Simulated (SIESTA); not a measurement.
# A series of single points on InTe

System: InTe (Fm-3m, 2 atoms in the cell).
Method: Kohn-Sham DFT of a periodic cell, PBEsol, PseudoDojo 0.4 standard, converted to PSML, no spin polarisation (SIESTA 5.4.2).

The 7 runs differ only in the geometry, by an even scaling of the cell at fixed fractional positions. The structure derives from an entry of the Crystallography Open Database.

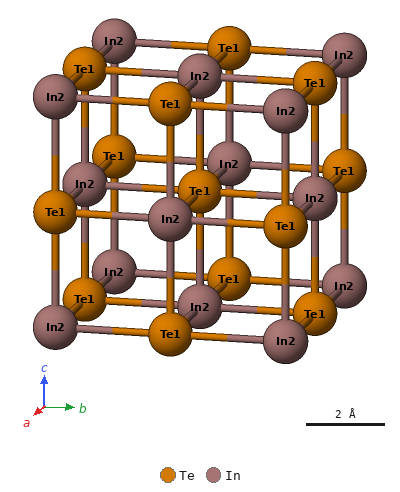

Figure 1. The structure of run 4 (ball-and-stick view of the cell 4 times as large as that of the calculation, set on its symmetry axes, seen slightly off an axis; atoms are numbered from 1 in the order of the input). An atom can appear more than once, as a periodic image.

### Input of run 4
```
SystemName                      InTe
SystemLabel                     InTe
NumberOfSpecies                 2
NumberOfAtoms                   2
%block ChemicalSpeciesLabel
  1  52 Te
  2  49 In
%endblock ChemicalSpeciesLabel

LatticeConstant                 1.0 Ang
%block LatticeVectors
     0.0000000000     3.0800000000     3.0800000000
     3.0800000000     0.0000000000     3.0800000000
     3.0800000000     3.0800000000     0.0000000000
%endblock LatticeVectors
AtomicCoordinatesFormat         Fractional
%block AtomicCoordinatesAndAtomicSpecies
     0.5000000000     0.5000000000     0.5000000000  1  Te
     0.0000000000     0.0000000000     0.0000000000  2  In
%endblock AtomicCoordinatesAndAtomicSpecies

%block kgrid.MonkhorstPack
    8   0   0  0.0
    0   8   0  0.0
    0   0   8  0.0
%endblock kgrid.MonkhorstPack
XC.Functional                   GGA
XC.Authors                      PBEsol
PAO.BasisSize                   DZP
PAO.EnergyShift                 0.003 Ry
Mesh.Cutoff                     500 Ry
OccupationFunction              FD
ElectronicTemperature           0.05 eV
MaxSCFIterations                120
SCF.MustConverge                false
SCF.Mixer.Method                Pulay
SCF.Mixer.Weight                0.25
SCF.Mixer.History               8
SCF.DM.Tolerance                5.0e-05
SCF.H.Tolerance                 1.0e-03 eV
WriteForces                     true
Charge.Mulliken                 end
Charge.Hirshfeld                end
Charge.Voronoi                  end
SaveRho                         true
SaveElectrostaticPotential      true
%block PAO.Basis
  Te 4
  n=5 0 2
    5.613 0.000
  n=5 1 2
    7.253 0.000
  n=4 2 2
    3.260 0.000
  n=5 2 1
    7.253
  In 4
  n=5 0 2
    6.955 0.000
  n=5 1 2
    9.500 0.000
  n=4 2 2
    4.114 0.000
  n=5 2 1
    9.500
%endblock PAO.Basis
```

Command:
```bash
siesta InTe.fdf > InTe.out 2>&1
```

Run 2 has the same physical settings and fractional positions; its lattice vectors (Å) are:
```
   0.000000    3.038373    3.038373
   3.038373    0.000000    3.038373
   3.038373    3.038373    0.000000
```

### Results, with one run withheld

```tsv
run	volume per atom (Å³)	free energy per atom, from the lowest run given (meV)	pressure (GPa)
1	27.465	31.60	4.72
2	28.049	?	?
3	28.634	7.02	2.15
4	29.218	1.22	1.05
5	29.802	0.00	0.05
6	30.387	1.45	−0.83
7	30.971	5.88	−1.59
```

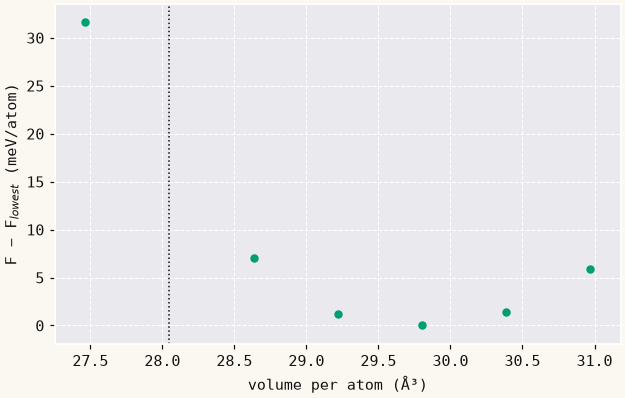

Figure 2. Free energy per atom of the runs given; the dotted line marks run 2.

What should run 2 give?

A cubic polynomial in V^(−2/3) (the Birch–Murnaghan form), fitted to the 6 runs given, misses them by at most 0.25 meV per atom. With x = V^(−2/3) − 0.10504 Å⁻², it reads F = 0.68599 + 1753.5 x + 9.1561e+05 x² + 1.1409e+07 x³ (meV per atom). At run 2 it gives 16.72 meV per atom, and the run itself gives 16.97. The slope of the fit gives a pressure −dF/dV of 3.36 GPa there, and the run prints 3.36 GPa. The fit has its minimum at 29.788 Å³ per atom, where V d²F/dV² gives 45.7 GPa: the bulk modulus at this level, since symmetry fixes the shape and the positions.

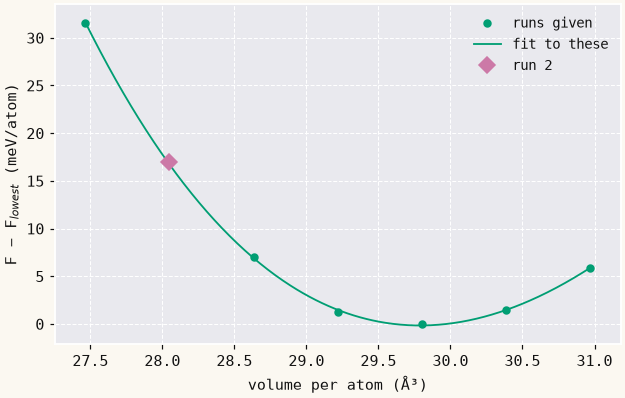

Figure 3. The fit and the withheld run.

### Some lines of the output (run 2)
```
[...]
outcell: Cell volume (Ang**3)        :     56.0988
stepf: Fermi-Dirac step function
siesta: Etot    =     -4652.288950
siesta: FreeEng =     -4652.300252
        iscf     Eharris(eV)        E_KS(eV)     FreeEng(eV)     dDmax    Ef(eV) dHmax(eV)
siesta: E_KS(eV) =            -4652.4064
siesta: E_KS - E_eggbox =     -4652.4064
siesta: Etot    =     -4652.406367
siesta: FreeEng =     -4652.416759
siesta:         Fermi =      -3.930967
siesta: Cell volume =         56.098775 Ang**3
    Orbital volume contribution        =           2.863327 eV
```

Notes: Points of doubt noted for this run: mulliken charges of long orbitals. With a small basis of atomic orbitals these values can differ much from converged plane-wave results.

Run times: 7 timed runs behind this (PBEsol single point; inputs of 2 atoms) took 32 to 34 s of wall time each (median 32 s), on one thread of Intel Xeon 6975P-C (Granite Rapids). The hosts were shared with other jobs.
